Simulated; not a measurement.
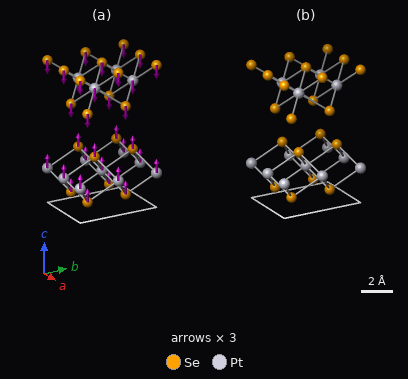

The structure of a slab of composition PtSe$_{2}$ before (left) and after (right) a constrained relaxation, at one scale. The purple arrows give the displacements, 3 times their true length.

A ball-and-stick model of the 2 × 2 repeat of the cell, outlined in the plane, without the vacuum, seen slightly off an axis.

Case: bilayer, upper layer turned by 180 degrees and shifted by (0.333, 0.667).

All numbers below come from DFT PBE+D3(BJ), scalar-relativistic, plane waves, PAW. Settings: plane-wave cutoff 420 eV; k-point mesh 12 × 12 × 1; occupations gaussian; smearing width 0.02 eV; no spin polarisation; atoms relaxed in a fixed cell; force threshold 0.01 eV/Å; at most 50 steps.

Describe what moved and what it gained.

Answer. The largest moves relative to the structure's centre, 0.32 Å, are those of Pt atoms. By element the largest moves are Pt 0.32 Å, Se 0.32 Å. The cell stays as it was. After 5 geometry steps the energy has fallen by 74.3 meV per cell of the calculation. The largest force component goes from 0.1 to 0.0089 eV/Å. The run took 6.9 min on 2 threads of Arm Neoverse N1, with other jobs on the host, peak memory 0.95 GiB.
